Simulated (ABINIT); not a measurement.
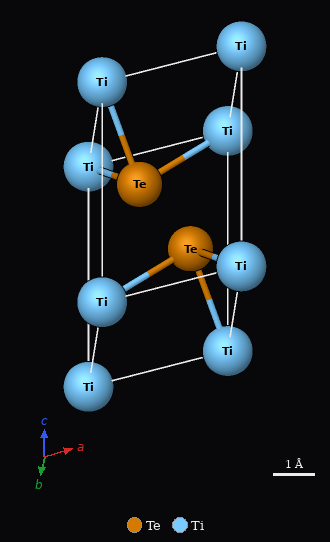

Fig. 1: The structure as given in the input (ball-and-stick view of the cell of the calculation, seen at an oblique angle). An atom can appear more than once, as a periodic image. Near neighbours in the periodic cell (some may lie outside the picture): Te has 3 Ti at 2.77 Å; Ti has 6 Te at 2.77 Å.

Positron calculation of TiTe2 (part 1 of 2)

The run: positron calculation of TiTe2 (3 atoms in the cell). Method and program: Kohn-Sham DFT of a periodic cell, PBE, JTH PAW PBE v2.0, no spin polarisation (ABINIT 10.8.3).

The structure derives from an entry of the Crystallography Open Database.

What the program printed
```
.Version 10.8.3 of ABINIT
 DATASET    1 : space group P-3 m 1 (#164); Bravais hP (primitive hexag.)
================================================================================
 Values of the parameters that define the memory need for DATASET  1.
     intxc =       0    ionmov =       0      iscf =      17    lmnmax =      18
     lnmax =       6     mgfft =      40  mpssoang =       3    mqgrid =    3001
     natom =       3  nloc_mem =       2    nspden =       1   nspinor =       1
    nsppol =       1      nsym =      12    n1xccc =       1    ntypat =       2
    occopt =       3   xclevel =       2
       mpw =        1221          nfft =       23040          nkpt =          17
 PAW method is used; the additional fine FFT grid is defined by:
   mgfftf=        60    nfftf =     77760
================================================================================
================================================================================

 DATASET    2 : space group P-3 m 1 (#164); Bravais hP (primitive hexag.)
================================================================================
 Values of the parameters that define the memory need for DATASET  2.
     intxc =       0    ionmov =       0      iscf =      17    lmnmax =      18
     lnmax =       6     mgfft =      40  mpssoang =       3    mqgrid =    3001
     natom =       3  nloc_mem =       2    nspden =       1   nspinor =       1
    nsppol =       1      nsym =      12    n1xccc =       1    ntypat =       2
    occopt =       2   xclevel =       2
       mpw =         601          nfft =       23040          nkpt =           1
 PAW method is used; the additional fine FFT grid is defined by:
   mgfftf=        60    nfftf =     77760
================================================================================
================================================================================

--------------------------------------------------------------------------------
------------- Echo of variables that govern the present computation ------------
--------------------------------------------------------------------------------
 -outvars: echo values of preprocessed input variables --------
            acell      1.0000000000E+00  1.0000000000E+00  1.0000000000E+00 Bohr
              amu      1.27600000E+02  4.78800000E+01
             ecut      1.30000000E+01 Hartree
           getden1          0
           getden2          1
              ixc          11
           jdtset        1    2
           kptopt1          1
           kptopt2          0
         kptrlatt        6    0    0      0    6    0      0    0    3
          kptrlen1     3.68383211E+01
          kptrlen2     3.00000000E+01
            natom           3
            nband1         16
            nband2          1
           ndtset           2
            ngfft          24      24      40
          ngfftdg          36      36      60
             nkpt1         17
             nkpt2          1
            nline1          4
            nline2         10
           nnsclo1          0
           nnsclo2          2
            nstep          80
             nsym          12
           ntypat           2
           occopt1          3
           occopt2          2
        optforces1          2
        optforces2          0
        optstress1          1
        optstress2          0
        pawecutdg      2.60000000E+01 Hartree
         positron1          0
         positron2          1
           prtden1          1
           prtden2          0
        prtebands           0
           prteig           0
            prtwf           0
            rprim      7.1374955727E+00  0.0000000000E+00  0.0000000000E+00
                      -3.5687477864E+00  6.1812524854E+00  0.0000000000E+00
                       0.0000000000E+00  0.0000000000E+00  1.2279440358E+01
           shiftk1     0.00000000E+00  0.00000000E+00  0.00000000E+00
           shiftk2     5.00000000E-01  5.00000000E-01  5.00000000E-01
          spgroup         164
           toldfe1     0.00000000E+00 Hartree
           toldfe2     1.00000000E-07 Hartree
           tolvrs1     1.00000000E-10
           tolvrs2     0.00000000E+00
           tsmear1     1.83747000E-03 Hartree
           tsmear2     1.00000000E-02 Hartree
            typat      1  1  2
           useylm           1
           xangst     -1.7639208029E-11  2.1806519653E+00  4.7903255967E+00
                       1.8884999987E+00  1.0903259826E+00  1.7076743988E+00
                       0.0000000000E+00  0.0000000000E+00  0.0000000000E+00
            xcart     -3.3333272253E-11  4.1208349903E+00  9.0524034318E+00
                       3.5687477863E+00  2.0604174951E+00  3.2270369260E+00
                       0.0000000000E+00  0.0000000000E+00  0.0000000000E+00
             xred      3.3333333333E-01  6.6666666667E-01  7.3720000000E-01
                       6.6666666667E-01  3.3333333333E-01  2.6280000000E-01
                       0.0000000000E+00  0.0000000000E+00  0.0000000000E+00
            znucl       52.00000   22.00000

================================================================================

 chkinp: Checking input parameters for consistency, jdtset=   1.

 chkinp: Checking input parameters for consistency, jdtset=   2.

================================================================================
== DATASET  1 ==================================================================

--- !DatasetInfo
iteration_state: {dtset: 1, }
dimensions: {natom: 3, nkpt: 17, mband: 16, nsppol: 1, nspinor: 1, nspden: 1, mpw: 1221, }
cutoff_energies: {ecut:  13.0, pawecutdg:  26.0, }
electrons: {nelect:   2.40000000E+01, charge:   0.00000000E+00, occopt:   3.00000000E+00, tsmear:   1.83747000E-03, }
meta: {optdriver: 0, ionmov: 0, optcell: 0, iscf: 17, paral_kgb: 0, }
...

 Exchange-correlation functional for the present dataset will be:
  GGA: Perdew-Burke-Ernzerhof functional - ixc=11
  J.P.Perdew, K.Burke, M.Ernzerhof, PRL 77, 3865 (1996)

 Real(R)+Recip(G) space primitive vectors, cartesian coordinates (Bohr,Bohr^-1):
 R(1)=  7.1374956  0.0000000  0.0000000  G(1)=  0.1401052  0.0808898  0.0000000
 R(2)= -3.5687478  6.1812525  0.0000000  G(2)=  0.0000000  0.1617795  0.0000000
 R(3)=  0.0000000  0.0000000 12.2794404  G(3)=  0.0000000  0.0000000  0.0814369
 Unit cell volume ucvol=  5.4175248E+02 bohr^3
 Angles (23,13,12)=  9.00000000E+01  9.00000000E+01  1.20000000E+02 degrees

 Coarse grid specifications (used for wave-functions):

 getcut: wavevector=  0.0000  0.0000  0.0000  ngfft=  24  24  40
         ecut(hartree)=     13.000   => boxcut(ratio)=   2.00699

 Fine grid specifications (used for densities):

 getcut: wavevector=  0.0000  0.0000  0.0000  ngfft=  36  36  60
         ecut(hartree)=     26.000   => boxcut(ratio)=   2.12873

--- Pseudopotential description ------------------------------------------------
- pspini: atom type   1  psp file is ./Te.GGA_PBE-JTH.xml
 Pseudopotential format is: paw10
 basis_size (lnmax)=  4 (lmn_size=  8), orbitals=   0   0   1   1
 Spheres core radius: rc_sph= 2.31107438
 Shapefunction is SIN type: shapef(r)=[sin(pi*r/rshp)/(pi*r/rshp)]**2
 Radius for shape functions =  2.10488624
 Compensation charge density is not taken into account in XC energy/potential

- pspini: atom type   2  psp file is ./Ti.GGA_PBE-JTH.xml
 Pseudopotential format is: paw10
 basis_size (lnmax)=  6 (lmn_size= 18), orbitals=   0   0   1   1   2   2
 Spheres core radius: rc_sph= 2.30802695
 Shapefunction is BESSEL type: shapef(r,l)=aa(1,l)*jl(q(1,l)*r)+aa(2,l)*jl(q(2,l)*r)
 Radius for shape functions =  2.01037111
 Compensation charge density is not taken into account in XC energy/potential

   5.89978734E+03                                ecore*ucvol(ha*bohr**3)
--------------------------------------------------------------------------------

================================================================================

--- !BeginCycle
iteration_state: {dtset: 1, }
solver: {iscf: 17, nstep: 80, nline: 4, wfoptalg: 10, }
tolerances: {tolvrs: 1.00E-10, }
...

     iter   Etot(hartree)      deltaE(h)  residm     nres2
 ETOT  1  -73.648598264327    -7.365E+01 5.988E+00 6.165E+00
 ETOT  2  -75.379778215361    -1.731E+00 3.910E-02 3.024E+00
 ETOT  3  -75.375079585324     4.699E-03 7.046E-02 2.080E+00
 ETOT  4  -75.369042875628     6.037E-03 1.344E-02 9.497E-02
 ETOT  5  -75.368812406224     2.305E-04 3.996E-03 6.542E-02
 ETOT  6  -75.368588613357     2.238E-04 1.968E-03 1.941E-03
 ETOT  7  -75.368621824671    -3.321E-05 1.400E-03 2.051E-03
 ETOT  8  -75.368618882381     2.942E-06 3.888E-04 7.185E-05
 ETOT  9  -75.368619525651    -6.433E-07 4.841E-04 6.084E-06
 ETOT 10  -75.368619595572    -6.992E-08 2.827E-04 4.858E-07
 ETOT 11  -75.368619613634    -1.806E-08 2.962E-04 4.223E-08
 ETOT 12  -75.368619615447    -1.812E-09 1.606E-04 3.608E-09
 ETOT 13  -75.368619615227     2.202E-10 1.656E-04 8.559E-10
 ETOT 14  -75.368619615236    -9.194E-12 8.584E-05 1.810E-11

 At SCF step   14       nres2   =  1.81E-11 < tolvrs=  1.00E-10 =>converged.

 Cartesian components of stress tensor (hartree/bohr^3)
  sigma(1 1)= -3.47018899E-05  sigma(3 2)=  0.00000000E+00
  sigma(2 2)= -3.47018902E-05  sigma(3 1)=  0.00000000E+00
  sigma(3 3)= -3.13415309E-05  sigma(2 1)=  1.62317973E-13

--- !ResultsGS
iteration_state: {dtset: 1, }
comment   : Summary of ground state results
lattice_vectors:
- [  7.1374956,   0.0000000,   0.0000000, ]
- [ -3.5687478,   6.1812525,   0.0000000, ]
- [  0.0000000,   0.0000000,  12.2794404, ]
lattice_lengths: [   7.13750,    7.13750,   12.27944, ]
lattice_angles: [ 90.000,  90.000, 120.000, ] # degrees, (23, 13, 12)
lattice_volume:   5.4175248E+02
convergence: {deltae: -9.194E-12, res2:  1.810E-11, residm:  8.584E-05, diffor: null, }
etotal    :  -7.53686196E+01
entropy   :   0.00000000E+00
fermie    :  -1.58479082E-01
cartesian_stress_tensor: # hartree/bohr^3
- [ -3.47018899E-05,   1.62317973E-13,   0.00000000E+00, ]
- [  1.62317973E-13,  -3.47018902E-05,   0.00000000E+00, ]
- [  0.00000000E+00,   0.00000000E+00,  -3.13415309E-05, ]
pressure_GPa:   9.8801E-01
xred      :
- [  3.3333E-01,   6.6667E-01,   7.3720E-01, Te]
- [  6.6667E-01,   3.3333E-01,   2.6280E-01, Te]
- [  0.0000E+00,   0.0000E+00,   0.0000E+00, Ti]
cartesian_forces: # hartree/bohr
- [  4.71566882E-30,  -1.87858894E-28,   5.24215973E-04, ]
- [  4.71566882E-29,   2.17807413E-28,  -5.24215973E-04, ]
- [ -5.18723570E-29,  -2.99485193E-29,  -0.00000000E+00, ]
force_length_stats: {min:   5.98970385E-29, max:   5.24215973E-04, mean:   3.49477315E-04, }
...

 Integrated electronic density in atomic spheres:
 ------------------------------------------------
 Atom  Sphere_radius  Integrated_density
    1        2.31107          3.15576349
    2        2.31107          3.15576349
    3        2.30803         10.10159310

================================================================================

 ----iterations are completed or convergence reached----

 Mean square residual over all n,k,spin=   55.437E-08; max=  85.841E-06
 reduced coordinates (array xred) for    3 atoms
       0.333333333333      0.666666666667      0.737200000000
       0.666666666667      0.333333333333      0.262800000000
       0.000000000000      0.000000000000      0.000000000000
 rms dE/dt=  3.0345E-03; max dE/dt=  6.4371E-03; dE/dt below (all hartree)
    1      -0.000000000000      0.000000000000     -0.006437078774
    2      -0.000000000000     -0.000000000000      0.006437078774
    3       0.000000000000      0.000000000000      0.000000000000

 cartesian coordinates (angstrom) at end:
    1     -0.00000000001764     2.18065196526143     4.79032559674307
    2      1.88849999870695     1.09032598263071     1.70767439883896
    3      0.00000000000000     0.00000000000000     0.00000000000000

 cartesian forces (hartree/bohr) at end:
    1      0.00000000000000    -0.00000000000000     0.00052421597292
    2      0.00000000000000     0.00000000000000    -0.00052421597292
    3     -0.00000000000000    -0.00000000000000    -0.00000000000000
 frms,max,avg= 2.4711778E-04 5.2421597E-04   0.000E+00  0.000E+00  0.000E+00 h/b

 cartesian forces (eV/Angstrom) at end:
    1      0.00000000000000    -0.00000000000000     0.02695626914970
    2      0.00000000000000     0.00000000000000    -0.02695626914970
    3     -0.00000000000000    -0.00000000000000    -0.00000000000000
 frms,max,avg= 1.2707307E-02 2.6956269E-02   0.000E+00  0.000E+00  0.000E+00 e/A
 length scales=  1.000000000000  1.000000000000  1.000000000000 bohr
              =  0.529177210544  0.529177210544  0.529177210544 angstroms
 Fermi (or HOMO) energy (hartree) =  -0.15848   Average Vxc (hartree)=  -0.36060
 Eigenvalues (hartree) for nkpt=  17  k points:
 kpt#   1, nband= 16, wtk=  0.00926, kpt=  0.0000  0.0000  0.0000 (reduced coord)
  -2.27018   -1.39751   -1.39751   -1.39656   -0.61505   -0.55982   -0.35116   -0.21972
  -0.21972   -0.14529   -0.14293   -0.14293   -0.13826   -0.11970   -0.11970   -0.04612
      occupation numbers for kpt#   1
   2.00000    2.00000    2.00000    2.00000    2.00000    2.00000    2.00000    2.00000
   2.00000    0.00152    0.00042    0.00042    0.00003    0.00000    0.00000    0.00000
 prteigrs : prtvol=0 or 1, do not print more k-points.
```

The command was `abinit run.abi > log 2>&1`.
